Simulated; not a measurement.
System: TaN, space group Fm-3m, 2 atoms in the cell.

Space group Fm-3m (No. 225). a = 4.417 Å, b = 4.417 Å, c = 4.417 Å, α = 90.00°, β = 90.00°, γ = 90.00°
```tsv
atom	site	symmetry	x	y	z
Ta	4b	m-3m	0.5000	0.0000	0.0000
N	4a	m-3m	0.0000	0.0000	0.0000
```

Method: DFT r2SCAN, scalar-relativistic, plane waves, PAW, no spin polarisation, 16×16×16 k mesh, 500 eV cutoff.

Predict the main features of the band structure and density of states. The path is Γ–X–U|K–Γ–L–W–X.

A metal: 3 bands cross the Fermi level along this path. Bands cross the Fermi level on Γ–X, K–Γ, Γ–L, L–W and W–X, and not on X–U. At Γ the nearest levels lie 2.11 eV below and 0.18 eV above the Fermi level. The density of states at the Fermi level is about 0.77 per eV and cell (mean within 0.25 eV), or 0.39 per atom.

Spin-orbit coupling is left out, which matters for Ta.

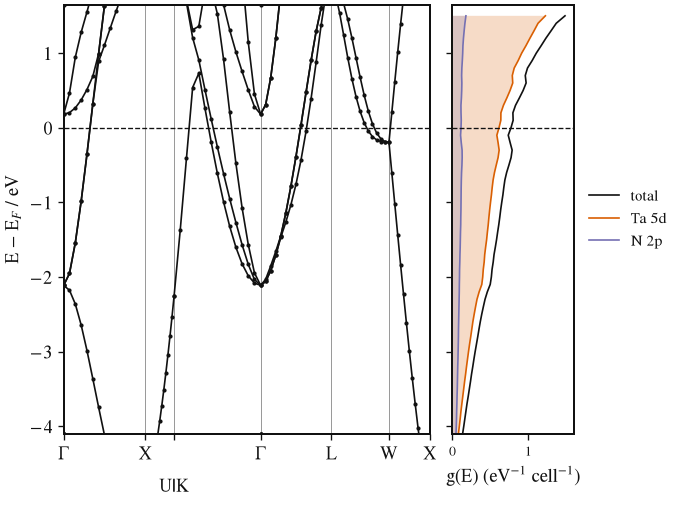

Band structure and density of states. Energies are counted from the Fermi level. The partial curves are projected on Löwdin-orthogonalised atomic shells.

Run time: a run of the r2SCAN single point behind this (2 atoms in its input) took 32 s on one thread of Intel Xeon Platinum 8375C (Ice Lake), with a peak memory of 0.47 GiB. The host was shared, so the time is rough. The program was a development build.
